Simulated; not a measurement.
System: Nb₃Sn, space group Pm-3n (No. 223).

Starting cell:
```cif
data_structure
_symmetry_space_group_name_H-M 'P 1'
_symmetry_Int_Tables_number 1
_cell_length_a 5.3191
_cell_length_b 5.3191
_cell_length_c 5.3191
_cell_angle_alpha 90.000
_cell_angle_beta 90.000
_cell_angle_gamma 90.000
_cell_volume 150.50
loop_
_atom_site_label
_atom_site_type_symbol
_atom_site_fract_x
_atom_site_fract_y
_atom_site_fract_z
_atom_site_occupancy
Nb1 Nb 0.25000 0.00000 0.50000 1
Nb2 Nb 0.50000 0.75000 0.00000 1
Nb3 Nb 0.75000 0.00000 0.50000 1
Nb4 Nb 0.50000 0.25000 0.00000 1
Nb5 Nb 0.00000 0.50000 0.75000 1
Nb6 Nb 0.00000 0.50000 0.25000 1
Sn1 Sn 0.00000 0.00000 0.00000 1
Sn2 Sn 0.50000 0.50000 0.50000 1
```

How it was computed, with an electronic-structure code: third-order Birch-Murnaghan fit to density functional energies at scaled volumes of the given relaxed cell, shape and atoms relaxed at each volume (as far as symmetry leaves them free); energies count from the fitted minimum; plane waves with PAW datasets, Γ-centred k mesh. Level: PBE, no spin polarisation.

- wave cutoff: 420 eV
- k mesh: 8×8×8
- occupations: Gaussian
- smearing width: 0.1 eV

Describe the result: the energy above the minimum against volume. The volume takes the values 17.683, 18.248, 18.812, 19.376, 19.941 Å³/atom.

A third-order Birch–Murnaghan fit gives V0 = 18.81 Å³/atom, B0 = 162 GPa and B′ = 4.2. The energy above the minimum is 38.0 meV/atom at volume 17.683 Å³/atom and 31.1 meV/atom at 19.941 Å³/atom; the lowest computed point is at volume 18.812 Å³/atom (0.0 meV/atom), and no other minimum shows among the points. The solid is metallic at every point.

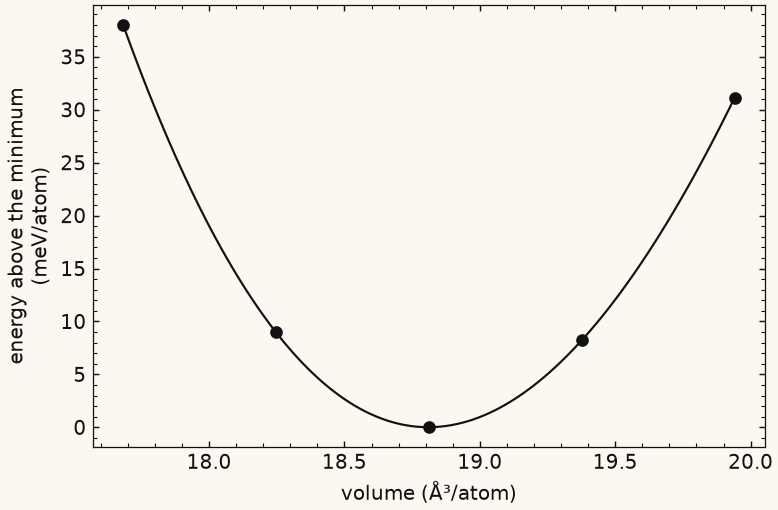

Wall-clock times with 8 atoms in the input, where recorded: PBE single point (4 runs), 2.3 to 3.4 s each on 2 threads of AMD EPYC 9R45 (Zen 5); PBE cell relaxation, 59 s on 2 threads of Arm Neoverse V1. Launch command: `dft run input.yaml --threads 2 --pin off --max-ram 5120MiB --backend cpu --events-out ev --progress --plain --runs-dir out`. The times give a sense of scale, and aren't a controlled comparison. The hosts were shared with other jobs. The program was a development build.
